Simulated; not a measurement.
HfN

Input

```
crystal:
  lattice:
    - [3.0974782453, -5.495e-07, 0.0018450873]
    - [-5.495e-07, 3.0974782453, 0.0018450873]
    - [1.5501241595, 1.5501241595, 2.2752317626]
  atoms:
    - { symbol: Hf, position: [0.5, 0.5, 0.0] }
    - { symbol: "N", position: [0.0, 0.0, 0.0] }
basis:
  ecutwfc: 420
kpoints:
  mp_grid: { grid: [11, 11, 15] }
hamiltonian:
  xc: pbesol
scf:
  occupations: { method: gaussian, width: 0.1 }
output:
  forces: true
  stress: true
  eigenvalues: true
  write_density: true
  write_potential: true
  elf: true
  volumetric_format: npy
```

Run with:

```sh
dft run input.yaml --threads 2 --pin off --max-ram 5120MiB --backend cpu --events-out ev --progress --plain --runs-dir out
```

Below, planes, directions and counts refer to the conventional cell (a = 3.10 Å, b = 3.10 Å, c = 4.55 Å, α = 89.93°, β = 89.93°, γ = 90.00°).

Space group I4/mmm (the run itself found C2/m); changed on purpose from its base cell (band edges of the strained film's bulk); computed pressure about 15 GPa in this cell; computed without spin polarisation.

The calculation used DFT PBEsol, scalar-relativistic, plane waves, PAW.

Core electrons are frozen (PAW), and the valence fields are smoothed inside the atomic spheres.

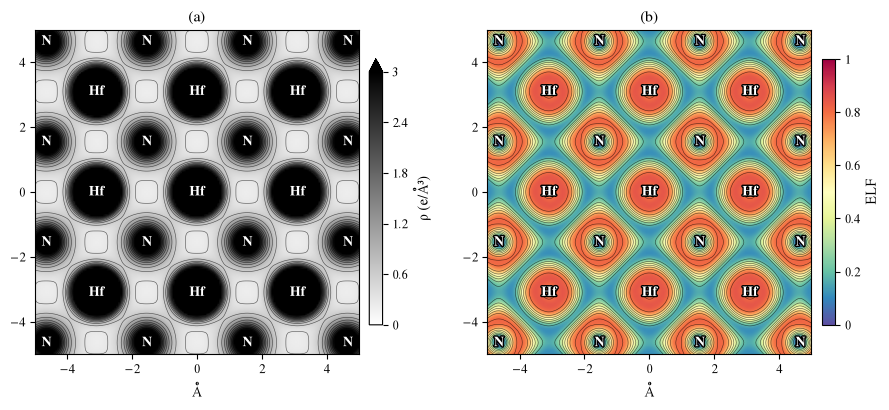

Figure 1. (a) valence pseudo-density; (b) ELF on the (001) plane of the conventional cell.

> Describe what can be read from this map.

- The plane passes through Hf and N nuclei.
- Hf–N (2.19 Å): ρ is about 0.61 e/Å³ halfway; the ELF peaks at about 0.80 in the valence shell of N, 0.6 Å from its nucleus, and drops to about 0.15 between the two atoms; no localised pair shows between them.
- Hf–Hf (3.10 Å): ρ at the midpoint is about 0.22 e/Å³; the ELF is about 0.15 at the midpoint: no localised pair shows between them.
- Between the atoms the lowest density in this plane is 0.22 e/Å³.
- The features right at Hf lie inside the PAW spheres, where the map follows smoothed inner orbitals and isn't to be read closely.

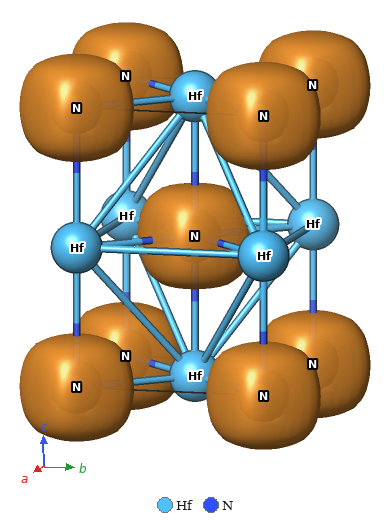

Figure 2. Isosurface of the electron localisation function at 0.65 (orange), seen slightly off an axis. Core shells and regions of very low density are left out. Sticks mark near contacts.

> What do the ELF domains correspond to?

At this value the surface marks out two regions wrapped around N (the valence shell of each), counted in one cell of 4 atoms. Regions shared between cells count once.

> Does the calculation make it a metal, or give it a gap?

It is metallic or semimetallic at this level of theory: no gap opens.

Timing: the PBEsol single point behind this (2 atoms in its input) took 7.5 s of wall time on 2 threads of Arm Neoverse V2, with a peak memory of 0.46 GiB. The host was shared, so the time is rough. The program was a development build.
